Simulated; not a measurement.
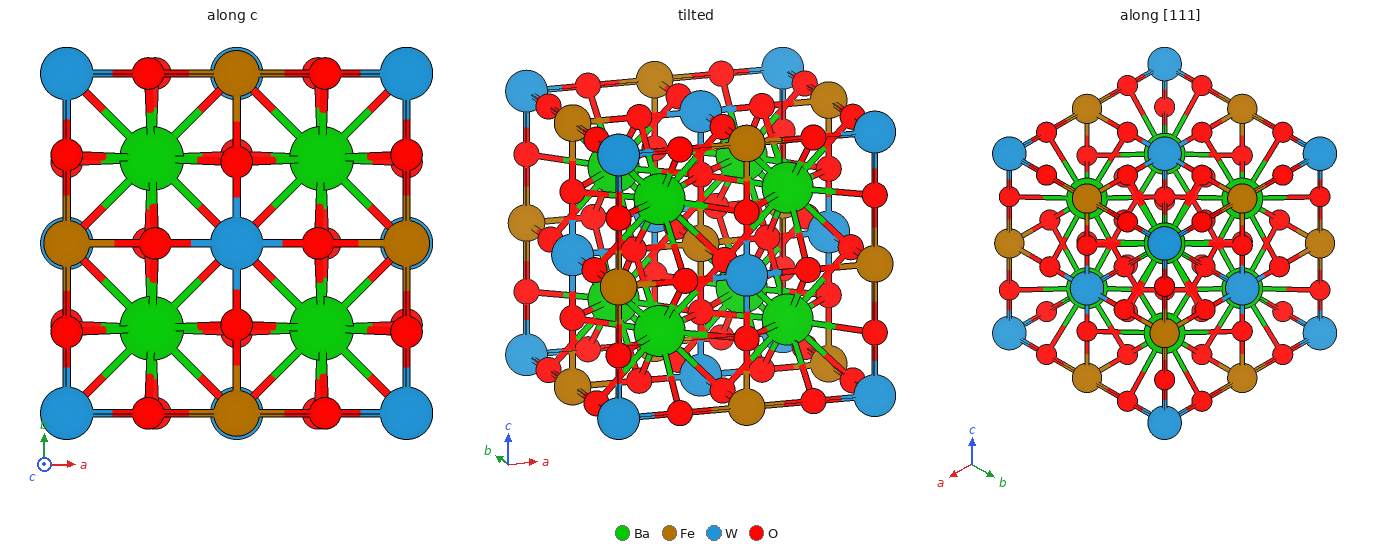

Crystal structure, ball-and-stick style, seen along the c axis, slightly off an axis and along [111]. The lines enclose the conventional unit cell; boundary atoms appear with their images.

Bonds shown: Ba–O up to 3.64 Å, Fe–O up to 2.57 Å, O–W up to 2.46 Å (cut-off distances).

The composition is Ba2FeWO6.

> What structure family is shown?

Double perovskite (elpasolite, K₂NaAlF₆ type).

> What surrounds each Ba atom?

Twelve O in a cuboctahedral arrangement.

> Describe the bonded network.

The bonds build a three-dimensional framework.

Origin of the cell: a structure as deposited in the Crystallography Open Database. The geometry comes from a coarse first relaxation with DFT PBE, scalar-relativistic, plane waves, PAW.

Timing: the PBE cell relaxation behind this (10 atoms in its input) took 66 s (wall time) on one thread of Arm Neoverse V1, with a peak memory of 0.52 GiB. The host was shared, so the time is rough. The program was a development build.
